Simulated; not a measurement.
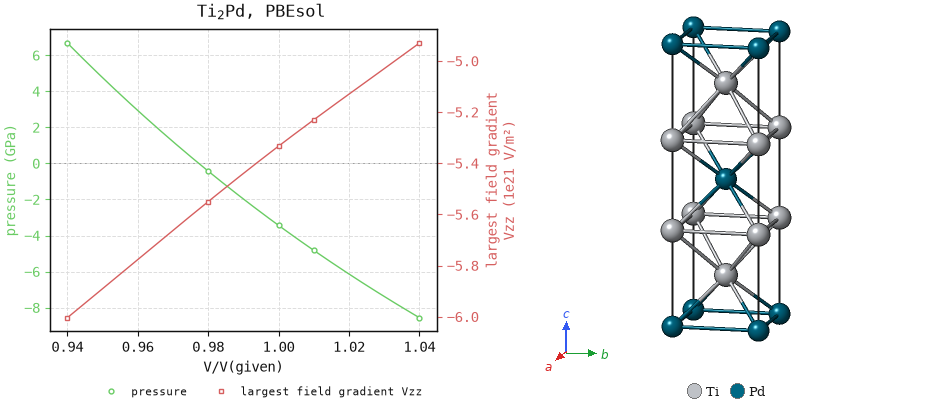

Plotted: pressure and largest field gradient Vzz against V/V(given) for Ti₂Pd, space group I4/mmm (No. 139). The conventional cell is drawn beside the plot.

The given structure:
```xyz
3
Lattice="-1.5450 1.5450 5.0270 1.5450 -1.5450 5.0270 1.5450 1.5450 -5.0270" Properties=species:S:1:pos:R:3 pbc="T T T"
Ti    0.0000    0.0000    3.4184
Ti    0.0000    0.0000    6.6356
Pd    0.0000    0.0000    0.0000
```

Calculation: periodic Kohn-Sham DFT of a crystal at fixed atoms, scaled to the stated factor times the given cell; pressure positive in compression. Level: PBEsol.

- method: all-electron PAW
- relativity: scalar
- k mesh: 16×16×16
- occupations: Fermi–Dirac
- smearing width: 0.05 eV
- nucleus: Gaussian

V(given) is 16.00 Å³/atom.

### How does the pressure vary with V/V(given)?

It falls from 6.7 GPa at V/V(given) 0.94 to −8.6 GPa at 1.04, and changes sign near 0.98.

### What does the largest field gradient Vzz do across the range?

It rises from −6.004 1e21 V/m² at V/V(given) 0.94 to −4.930 1e21 V/m² at 1.04.

### What does the calculation give for the volume at zero pressure from a fit of the pressures?

15.6 Å³/atom.

### What does the calculation give for the bulk modulus from that fit?

158 GPa.

Keep in mind: field gradient without spin-orbit coupling on heavy atoms; no gap: field gradients move with the k mesh; the atomic fractions, and in a volume scan the shape, are frozen while scaling, which makes layered, chain and framework solids too stiff.

Time and hardware: 5 timed runs behind this (inputs of 3 atoms) took 49 to 70 s of wall time each (median 50 s), on one thread of Arm Neoverse V2. Launch command: `dft run input.yaml --threads 1 --pin off --max-ram 4096MiB --backend cpu --events-out ev --progress --plain --runs-dir out`. The hosts were shared, so the times are rough. The program was a development build.
